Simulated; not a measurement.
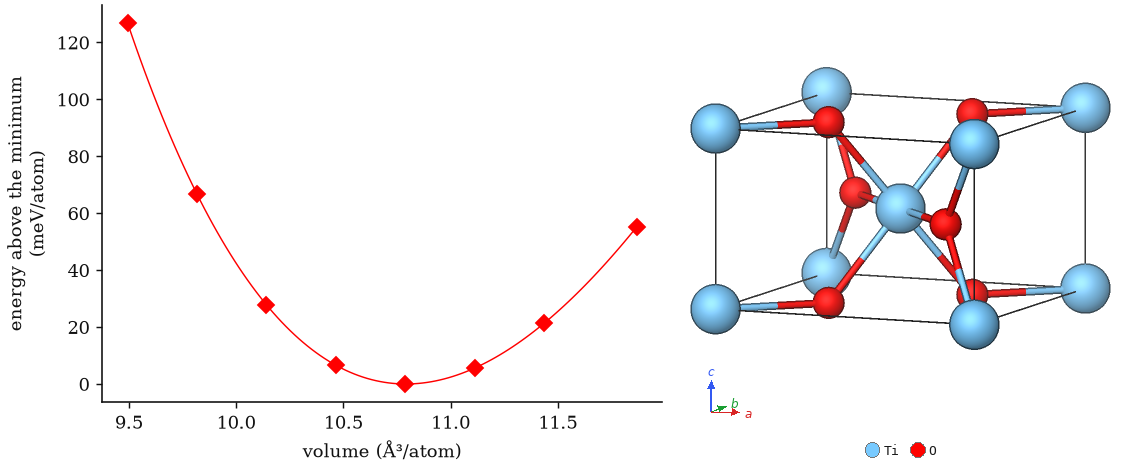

The figure shows the energy above the minimum against volume for TiO₂, space group P4_2/mnm (No. 136). The conventional cell is drawn beside the plot.

The given structure:
```
Ti O
1.0
     4.63994    0.00000    0.00000
     0.00000    4.63994    0.00000
     0.00000    0.00000    3.00672
Ti O
2 4
Direct
  0.00000 0.00000 0.00000
  0.50000 0.50000 0.50000
  0.30567 0.30567 0.00000
  0.19433 0.80567 0.50000
  0.69433 0.69433 0.00000
  0.80567 0.19433 0.50000
```

Calculation: third-order Birch-Murnaghan fit to density functional energies at scaled volumes of the given relaxed cell, shape and atoms relaxed at each volume (as far as symmetry leaves them free); energies count from the fitted minimum; plane waves with PAW datasets, Γ-centred k mesh. Level: PBE+U, no spin polarisation. Hubbard U_eff: Ti d 4 eV.

wave cutoff 420 eV; k mesh 6×6×10; occupations Gaussian; smearing width 0.02 eV.

From this curve and the settings, what does the calculation give for the pressure and gap on the k mesh at the same points?

The pressure falls from 35.37 GPa at volume 9.494 Å³/atom to −14.60 GPa at 11.868 Å³/atom, and changes sign near 10.79 Å³/atom. The gap on the k mesh stays open and runs from 2.544 eV at volume 9.494 Å³/atom to 2.215 eV at 11.868 Å³/atom, with its least value, 2.205 eV, at 11.436 Å³/atom.

```
volume (Å³/atom)  pressure (GPa)  gap on the k mesh (eV)
           9.494           35.37                   2.544
           9.818           24.17                   2.456
          10.141           14.70                   2.379
          10.465            6.72                   2.315
          10.789            0.01                   2.264
          11.112           -5.55                   2.225
          11.436          -10.06                   2.205
          11.868          -14.60                   2.215
```

Wall times with 6 atoms in the input, where recorded: PBE+U cell relaxation, 6 s; PBE+U fixed-volume relaxation (7 runs), 9.7 to 19 s each. They ran on 2 threads of Intel Xeon 6975P-C (Granite Rapids). Launch command: `dft run input.yaml --threads 2 --pin off --max-ram 5120MiB --backend cpu --events-out ev --progress --plain --runs-dir out`. The times give a sense of scale, and aren't a controlled comparison. The hosts were shared, so the times are rough. The program was a development build.
